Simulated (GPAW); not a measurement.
# CuO (Tenorite) (C2/c) in GPAW: reference runs

Reference runs on CuO (Tenorite): the cell as given.

Program: GPAW 26.7.0. These are calculated values, not measurements. Logs are shortened: lines on timing, memory, paths and dates and some standing lists are left out, and cuts for length are marked. The log counts tension as positive stress, the text compression.

## 1. Starting point

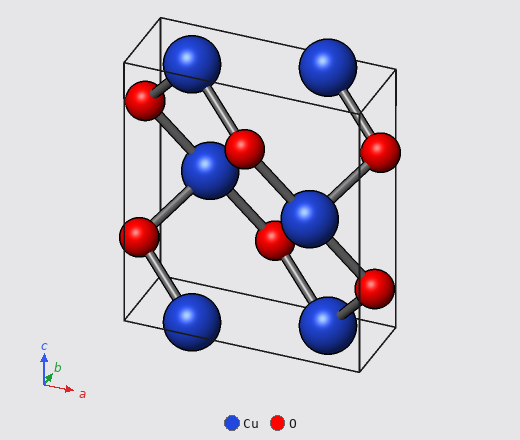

The structure, seen slightly off an axis (copper blue, oxygen red).

## 2. Single point, PBE

run.py

```python
from ase import Atoms
from ase.dft.bandgap import bandgap
from ase.io import write
from ase.units import GPa
from gpaw import GPAW, PW

atoms = Atoms(['Cu', 'Cu', 'O', 'O'],
              cell=[[2.34185, -1.7113, 0.0],
                    [2.34185, 1.7113, 0.0],
                    [-0.8500274268, 0.0, 5.0578693947]],
              scaled_positions=[[0.5, 0.0, 0.5],
                                [0.0, 0.5, 0.0],
                                [0.4184, 0.5816, 0.75],
                                [0.5816, 0.4184, 0.25]],
              pbc=True)

calc = GPAW(mode=PW(800),
            xc='PBE',
            kpts={'size': (10, 10, 5), 'gamma': True},
            occupations={'name': 'fermi-dirac', 'width': 0.05},
            nbands=33,
            convergence={'density': 1e-05, 'energy': 1e-05},
            maxiter=150,
            txt='gpaw.txt')
atoms.calc = calc
energy = atoms.get_potential_energy()
forces = atoms.get_forces()
stress = atoms.get_stress()
calc.write('gs.gpw')
write('result.traj', atoms)
print(f'Energy: {energy:.6f} eV')
print('Forces (eV/A):')
print(forces.round(4))
print('Stress (GPa):', (stress / GPa).round(3))
print('Fermi level:', round(calc.get_fermi_level(), 4), 'eV')
print(f'Gap: {bandgap(calc)[0]:.4f} eV, direct: {bandgap(calc, direct=True)[0]:.4f} eV')
```

Potentials or basis: GPAW PAW data sets (gpaw-data 1.2.1), pw.

The run is started by

```sh
$ OMP_NUM_THREADS=1 python run.py
```

gpaw.txt:

```text
__  _  _
 | _ |_)|_||  |
 |__||  | ||/\| - 26.7.0

Input parameters:
  mode=PW(ecut=800.0),
  convergence={'density': 1e-05, 'energy': 1e-05},
  kpts=MonkhorstPack(size=(10, 10, 5), gamma=True),
  maxiter=150,
  nbands=33,
  occupations=Occupations(name='fermi-dirac', width=0.05),
  xc=XC(name='PBE')

Diagonalizing LCAO Hamiltonian
Converting LCAO to pw mode

          O

       Cu
           O
         Cu

Atoms  # Å, Bohr magnetons
|   | symbol |        x |         y |        z |    initial magnetic moments |
|---|--------|----------|-----------|----------|-----------------------------|
| 0 |     Cu | 0.745911 | -0.855650 | 2.528935 | ( 0.0000,  0.0000,  0.0000) |
| 1 |     Cu | 1.170925 |  0.855650 | 0.000000 | ( 0.0000,  0.0000,  0.0000) |
| 2 |      O | 1.704329 |  0.279284 | 3.793402 | ( 0.0000,  0.0000,  0.0000) |
| 3 |      O | 2.129343 | -0.279284 | 1.264467 | ( 0.0000,  0.0000,  0.0000) |

Unit cell  # Å
| periodic |         x |         y |        z |  lengths |    angles |
|----------|-----------|-----------|----------|----------|-----------|
|      yes |  2.341850 | -1.711300 | 0.000000 | 2.900484 | 97.690119 |
|      yes |  2.341850 |  1.711300 | 0.000000 | 2.900484 | 97.690119 |
|      yes | -0.850027 |  0.000000 | 5.057869 | 5.128800 | 72.314715 |

Number of symmetries: 2
Symmetry operations  # r_c * U_cc + t_c -> r_c
|   | kind |            matrix            |
|---|------|------------------------------|
| 0 |  E   |  1, 0, 0,  0, 1, 0,  0, 0, 1 |
| 1 |  i   | -1, 0, 0,  0,-1, 0,  0, 0,-1 |

BZ-sampling:
  Number of BZ points: 500
  Number of IBZ points: 252

  Monkhorst-Pack size: [10, 10, 5]
  Monkhorst-Pack shift: [0.05, 0.05, 0.0]

K-points  # in reciprocal-cell coordinates
|     |                                coordinates |     weight |
|-----|--------------------------------------------|------------|
|   0 | (  0.00000000,   0.00000000,   0.00000000) | 0.00200000 |
|   1 | (  0.00000000,   0.00000000,   0.20000000) | 0.00400000 |
|   2 | (  0.00000000,   0.00000000,   0.40000000) | 0.00400000 |
|   3 | (  0.00000000,   0.10000000,  -0.40000000) | 0.00400000 |
|   4 | (  0.00000000,   0.10000000,  -0.20000000) | 0.00400000 |
|   5 | (  0.00000000,   0.10000000,   0.00000000) | 0.00400000 |
|   6 | (  0.00000000,   0.10000000,   0.20000000) | 0.00400000 |
|   7 | (  0.00000000,   0.10000000,   0.40000000) | 0.00400000 |
|   8 | (  0.00000000,   0.20000000,  -0.40000000) | 0.00400000 |
|   9 | (  0.00000000,   0.20000000,  -0.20000000) | 0.00400000 |
| ... |                                            |            |
| 251 | (  0.50000000,   0.50000000,   0.40000000) | 0.00400000 |

Plane wave coefficients: 2099
Cutoff: 800.0 eV

Spin-components: 1 (collinear spins)
Bands:           33
Projectors:      22
Spin-degeneracy: 2
Datatype:        complex128

Parallelization:
  kpt:    1
  domain: 1
  band:   1

Density:
  Valence electrons: 34.0
  Components: 1
  Grid points: [20 20 35]
  Charge: 0.0  # |e|

Potential:
  Grid points: [20 20 35]

species:
  Cu:
    name:    Copper
    Z:       29.0
    valence: 11
    core:    18
    charge:  0.0  # [|e|]
    compensation charges:
      type: gauss
      rc: 0.33  # [Å]
      lmax: 2
    cutoffs:
      filter: 2.06  # [Å]
      core: 2.43  # [Å]
    projectors
    | kind |    occ | energy [eV] | rcut [Å] |
    |------|--------|-------------|----------|
    |   4s |  1.000 |      -4.609 |    1.164 |
    |   4p |  0.000 |      -0.698 |    1.164 |
    |   3d | 10.000 |      -5.039 |    1.058 |
    |    s |        |      22.603 |    1.164 |
    |    p |        |      26.513 |    1.164 |
    |    d |        |      22.172 |    1.058 |

    Using partial waves for Cu as LCAO basis

  O:
    name:    Oxygen
    Z:       8.0
    valence: 6
    core:    2
    charge:  0.0  # [|e|]
    compensation charges:
      type: gauss
      rc: 0.21  # [Å]
      lmax: 2
    cutoffs:
      filter: 1.17  # [Å]
      core: 0.83  # [Å]
    projectors
    | kind |    occ | energy [eV] | rcut [Å] |
    |------|--------|-------------|----------|
    |   2s |  2.000 |     -23.961 |    0.688 |
    |   2p |  4.000 |      -9.029 |    0.598 |
    |    s |        |       3.251 |    0.688 |
    |    p |        |      18.182 |    0.598 |
    |    d |        |       0.000 |    0.619 |

    Using partial waves for O as LCAO basis

Reference energy: -94124.608285  # eV

eigensolver:
  PPCG
  Converge bands: occupied
  niter=2

density mixing:
  MSR1-Mixer
  Pratt-step length: 0.05
  Maximum mixing coefficient: 0.75
  Old densities: 10
  SVD Regularization: 0.005
  Good broyden scale: 1.0
  Trust region scale: 1.0
  Backstep threshold: 4.0
  History deletion threshold: 6.0
  Fourier metric: weight=20.0, sigma=0.015

occupation numbers:
  Fermi-Dirac:
    width: 0.0500  # eV

poisson solver:
  ecut: 6400.0  # eV

xc functional:
  name: PBE with 2 nearest neighbor stencil

convergence criteria:
- Maximum integral of absolute [dens]ity change: 1e-05 electrons / valence electron
- Maximum [total energy] change in last 3 cyles: 1e-05 eV / valence electron
- Maximum integral of absolute [eigenst]ate change: 4e-08 eV^2 / valence electron
maximum number of iterations: 150

SCF iterations
|iter     | |      energy | eigst |  dens |
|---------|-|-------------|-------|-------|
|iter:   1| |  -25.868688 | +0.20 |       |
|iter:   2| |  -23.368724 | -1.83 | -0.89 |
|iter:   3| |  -19.877036 | -1.21 | -0.99 |
|iter:   4| |  -19.830925 | -3.30 | -1.59 |
|iter:   5| |  -20.007728 | -2.79 | -1.73 |
|iter:   6| |  -19.796679 | -2.89 | -1.52 |
|iter:   7| |  -19.792624 | -3.64 | -2.40 |
|iter:   8| |  -19.792419 | -5.22 | -2.80 |
|iter:   9| |  -19.792435c| -5.96 | -3.20 |
|iter:  10| |  -19.792434c| -6.69 | -3.64 |
|iter:  11| |  -19.792433c| -8.06c| -4.43 |
|iter:  12| |  -19.792433c| -8.23c| -5.08c|

Converged in 12 steps
Energy contributions relative to reference atoms: (reference = -94124.608285)

Energy contributions:
  Kinetic:           2.218274
  Coulomb:          -7.469395
  Zero:              0.628706
  External:          0.000000
  Xc:              -15.160404
  Entropy:          -0.019228
  Spinorbit:         0.000000
  ----------------------------
  Free energy:     -19.802047
  Extrapolated:    -19.792433

dipole moment: (-8.311200, -0.000000, -10.965194)  # |e|*Ang

Fermi level: 6.547
Eigenvalues  # (at kpt = [0.000, 0.000, 0.000])
| band index |      eig [eV] | occ [0-2] |
|------------|---------------|-----------|
|          0 |       -13.381 |     2.000 |
|        ... |               |           |
|          8 |         3.469 |     2.000 |
|          9 |         3.560 |     2.000 |
|         10 |         3.869 |     2.000 |
|         11 |         3.916 |     2.000 |
|         12 |         4.148 |     2.000 |
|         13 |         4.314 |     2.000 |
[... 8 lines left out ...]
|         22 |        22.255 |     0.000 |
|         23 |        22.986 |     0.000 |
|        ... |               |           |
|         32 |        30.110 |     0.000 |

No gap
No difference between direct/indirect transitions

Forces  # eV/Ang
|        x |        y |        z |
|----------|----------|----------|
|  0.00000 |  0.00000 |  0.00000 |  # Cu   0
|  0.00000 |  0.00000 |  0.00000 |  # Cu   1
| -0.00001 | -0.17494 | -0.00009 |  # O    2
|  0.00001 |  0.17494 |  0.00009 |  # O    3

Stress tensor  # eV/Ang^3
|         x |         y |         z |
|-----------|-----------|-----------|
| -0.049534 | -0.000000 |  0.009783 |
| -0.000000 | -0.050901 | -0.000000 |
|  0.009783 | -0.000000 | -0.047356 |

# Writing to gs.gpw (mode='')
```

Run time: 5.9 min. Hardware: 1 thread of Arm Neoverse V1, shared host; peak memory 0.55 GiB.

Results:

* Free energy: -19.8020 eV
* Pressure: 7.9 GPa
* Largest force: 0.175 eV/Å
* Band gap on the k mesh: none (metal or under the smearing width)

Forces on the atoms (eV/Å):
```
Cu   0.000  0.000  0.000
Cu   0.000  0.000  0.000
O    0.000 -0.175  0.000
O    0.000  0.175  0.000
```

Stress tensor (GPa, compression positive):
```
 7.94  0.00 -1.57
 0.00  8.16  0.00
-1.57  0.00  7.59
```

Caveat: the run has no spin polarisation, though such a crystal can be magnetic; semilocal functionals often make such compounds metallic where correlation or magnetic order opens a gap, which also shifts bond lengths. With open d or f shells a metallic result of PBE can be an artefact of self-interaction; +U or a hybrid may open a gap.
